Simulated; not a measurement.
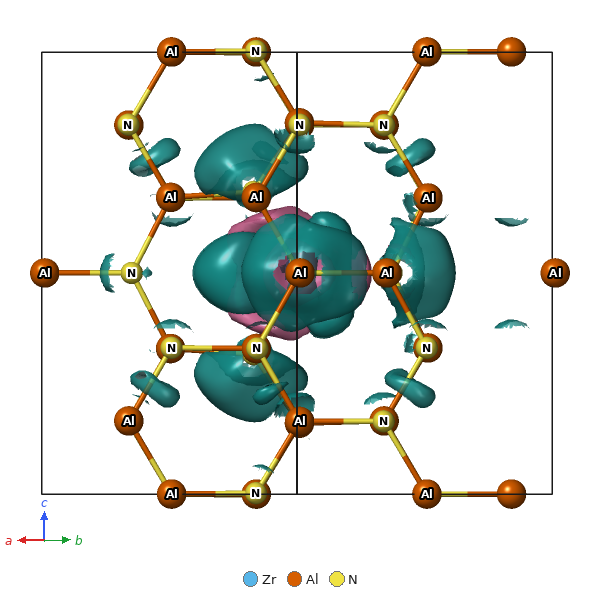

Figure. Zr on an aluminium site in AlN (48-site supercell, charge +1 at the neutral defect's positions). Change of density from the neutral defect, for each electron removed, positive where density is lost: teal surfaces at +0.005 and pink ones at −0.005 1/Å³, in the supercell (defect at the centre) seen along [110] (the regions close to the nuclei are left out). Cores are masked to 1.0 Å (Zr), 0.8 Å (Al) and 0.6 Å (N).

Host space group P6_3/mmc; k mesh 2×2×2, Gaussian smearing of 0.05 eV; spin-polarised; the charge is compensated by a uniform background, with no correction for the cell's size. The host cell comes from a database of computed structures, not from a measurement. Periodic copies of the defect are only 7.1 Å apart, so its states may overlap. The defect started at one place with small seeded moments; other sites and spin states weren't tried.

All numbers below come from an electronic-structure code, DFT PBE, scalar-relativistic, plane waves, PAW.

Core electrons are frozen (PAW), so the fields are smoothed inside the atomic spheres.

**Where does the charge come from or go?**

The map is the change of the whole density, so it holds the host's screening as well as the carrier: about 35 % of it stands above the even share that like atoms far from the site hold, and about 45 % lies on the six atoms within 2.3 Å of the site, out of 48. The largest shares are on the Zr atom at the site (15 %), two N atoms 2.2 Å from the site (15 % together) and three N atoms 2.1 Å from the site (15 % together).
- Shares are sums over atomic cells sized by the Bader volumes.
- The moment goes from 1.0 to 0.0 μB.
- The moment changes by about one μB, so the electron removed is of one spin; this alone doesn't say whether it belongs to the defect or to a host band.
- The neutral cell has no gap at its Fermi level: its highest electrons sit in a partly filled band, so moments needn't be whole; PBE's narrow gaps, its spreading of carriers and the small cell can add to this.

Timing: 4 timed runs behind this (inputs of 48 atoms) took 4.9 s to 3.8 min of wall time each, on 4 threads of Arm Neoverse V1. Launch command: `dft run input.yaml --threads 4 --pin off --max-ram 10240MiB --backend cpu --events-out ev --progress --plain --runs-dir out`. The machines were shared, so the times are rough. The program was a development build.
